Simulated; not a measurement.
Input file:

```
crystal:
  lattice:
    - [3.2184289061, -5.5744823859, -5.2430304973]
    - [-6.4368578122, 0.0, -5.2430304973]
    - [3.2184289061, 5.5744823859, -5.2430304973]
  atoms:
    - { symbol: Ga, position: [0.0018406958, 0.1682631956, 0.8357684636] }
    - { symbol: Ga, position: [0.6639848904, 0.3342087241, 0.0007194662] }
    - { symbol: Ga, position: [0.1667963215, 0.8304434243, 0.0016862706] }
    - { symbol: Ga, position: [0.1677955568, 0.3331916242, 0.4979378936] }
    - { symbol: Ga, position: [0.8329365922, 0.0010383322, 0.1680082883] }
    - { symbol: Ga, position: [0.5000587582, 0.6652483304, 0.8355116246] }
    - { symbol: Ga, position: [0.8346630033, 0.5005398642, 0.6668935128] }
    - { symbol: Ga, position: [0.4988533973, 0.1680375891, 0.3339387978] }
    - { symbol: Ga, position: [0.3341265793, -0.0006274952, 0.6685213533] }
    - { symbol: Ga, position: [0.0016288991, 0.6664843265, 0.3327305552] }
    - { symbol: Ga, position: [0.6666059652, 0.8330080345, 0.5004910326] }
    - { symbol: Ga, position: [0.6652103463, 0.4996507587, 0.3329128954] }
    - { symbol: Ga, position: [0.333223828, 0.1675747813, 0.0026414311] }
    - { symbol: Ga, position: [0.0011616735, 0.3351476896, 0.1671141754] }
    - { symbol: Ga, position: [0.4989824194, 0.8315750388, 0.1671468618] }
    - { symbol: Ga, position: [0.4999063703, 0.3333289401, 0.6676434431] }
    - { symbol: Ga, position: [0.1669460333, 0.0001706921, 0.3337734825] }
    - { symbol: Ga, position: [0.8337542542, 0.6662927947, 0.0008353162] }
    - { symbol: Ga, position: [0.1687866367, 0.4996301195, 0.8351283227] }
    - { symbol: Ga, position: [0.8330233926, 0.1671128884, 0.5012242687] }
    - { symbol: Ga, position: [0.6673118771, -0.0005616842, 0.8346084837] }
    - { symbol: Ga, position: [0.3332769978, 0.6654179025, 0.4990926906] }
    - { symbol: Ga, position: [0.0007212457, 0.8337407956, 0.6669336476] }
    - { symbol: "N", position: [0.5412812658, 0.7076778538, 0.3751595645] }
    - { symbol: "N", position: [0.1954938217, 0.3618694973, 0.0294279738] }
    - { symbol: "N", position: [0.87454759, 0.5426227158, 0.2087776838] }
    - { symbol: "N", position: [0.3748891093, 0.0409319568, 0.2100868534] }
    - { symbol: "N", position: [0.3762269063, 0.54127458, 0.7084127938] }
    - { symbol: "N", position: [0.0403435951, 0.2071687216, 0.3749714808] }
    - { symbol: "N", position: [0.7090002783, 0.8743860131, 0.042506795] }
    - { symbol: "N", position: [0.0407523534, 0.7074863605, 0.8742577317] }
    - { symbol: "N", position: [0.7080268197, 0.375024882, 0.5429526117] }
    - { symbol: "N", position: [0.5410573135, 0.2067544108, 0.874653476] }
    - { symbol: "N", position: [0.208615435, 0.8754304498, 0.5418774039] }
    - { symbol: "N", position: [0.875233702, 0.0416536191, 0.7091384965] }
    - { symbol: "N", position: [0.5602852435, 0.362653248, 0.2122729473] }
    - { symbol: "N", position: [0.2078714531, 0.0394177083, 0.8747593332] }
    - { symbol: "N", position: [0.872982618, 0.2072823808, 0.0417726905] }
    - { symbol: "N", position: [0.378320937, 0.7266300348, 0.0301435884] }
    - { symbol: "N", position: [0.3745325733, 0.2070798473, 0.5426867778] }
    - { symbol: "N", position: [0.040669455, 0.8752302212, 0.2084121025] }
    - { symbol: "N", position: [0.7088025372, 0.5409325464, 0.8745873794] }
    - { symbol: "N", position: [0.0409018818, 0.3742835953, 0.7069384524] }
    - { symbol: "N", position: [0.7081002153, 0.0398692313, 0.3766278237] }
    - { symbol: "N", position: [0.5427312325, 0.8744978083, 0.7073535386] }
    - { symbol: "N", position: [0.1962498431, 0.5447535228, 0.3941567808] }
    - { symbol: "N", position: [0.8734872571, 0.7091477458, 0.5419973768] }
  host:
    lattice:
      - [3.2184289061, 0.0, 0.0]
      - [-1.6092144531, 2.787241193, 0.0]
      - [0.0, 0.0, 5.2430304973]
    atoms:
      - { symbol: Ga, position: [0.3333333333, 0.6666666667, -0.0008683118] }
      - { symbol: Ga, position: [0.6666666667, 0.3333333333, 0.4991316882] }
      - { symbol: "N", position: [0.3333333333, 0.6666666667, 0.3758683118] }
      - { symbol: "N", position: [0.6666666667, 0.3333333333, 0.8758683118] }
total_charge: -1
basis:
  ecutwfc: 420
  xc_grid: 2
kpoints:
  mp_grid: { grid: [2, 2, 2], shift: [0.5, 0.5, 0.5] }
hamiltonian:
  xc: pbe
scf:
  occupations: { method: gaussian, width: 0.01 }
output:
  forces: true
  stress: false
  eigenvalues: true
  charged_corrections:
    defect_position: [0.33362277, 0.50028944, 0.1669561]
    epsilon: [[10.4942, 0.0, 0.0], [0.0, 10.4942, 0.0], [0.0, 0.0, 11.6904]]
  write_density: true
  write_potential: true
  elf: true
  volumetric_format: npy
relax:
  adjacent_minimum: "off"
  f_tol: 0.025
  max_steps: 60
```

Launched as:

```sh
dft run input.yaml --threads 8 --pin off --max-ram 22528MiB --backend cpu --events-out ev --progress --plain --runs-dir out
```

The fields are those of the relaxed geometry.

The calculation used DFT PBE, scalar-relativistic, plane waves, PAW.

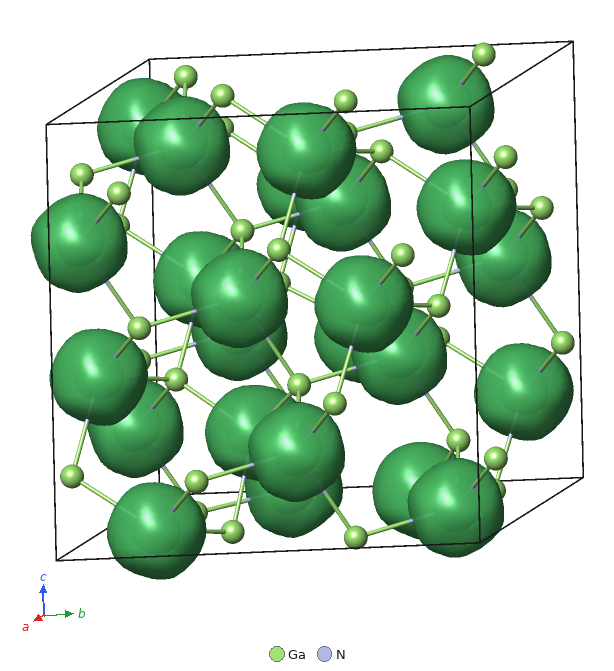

Ga23N24 (cell charge −1, with a compensating background) (cell with a defect). Isosurface of the ELF at 0.7 (green), seen slightly off an axis. Only the valence region is drawn (cores and ρ < 0.01 e/Å³ removed). Sticks mark near contacts.

Core electrons are frozen (PAW), and the valence fields are smoothed inside the atomic spheres.

Identify the bonds, lone pairs and shells in this picture.

At this value the surface marks out 24 regions wrapped around N (the valence shell of each), counted in one cell of 47 atoms. Regions shared between cells count once.

Values along some short contacts:
Ga–N (1.89 Å): the ELF peaks at about 0.85 in the valence shell of N, 0.6 Å from its nucleus, and is about 0.50 at the midpoint. Ga–N (1.95 Å): the ELF peaks at about 0.85 in the valence shell of N, 0.7 Å from its nucleus, and is about 0.45 at the midpoint.

The PBE relaxation behind this (47 atoms in its input) took 1.9 min on 8 threads of Arm Neoverse V2, with a peak memory of 2.9 GiB. The machine was shared with other jobs. The program was a development build.
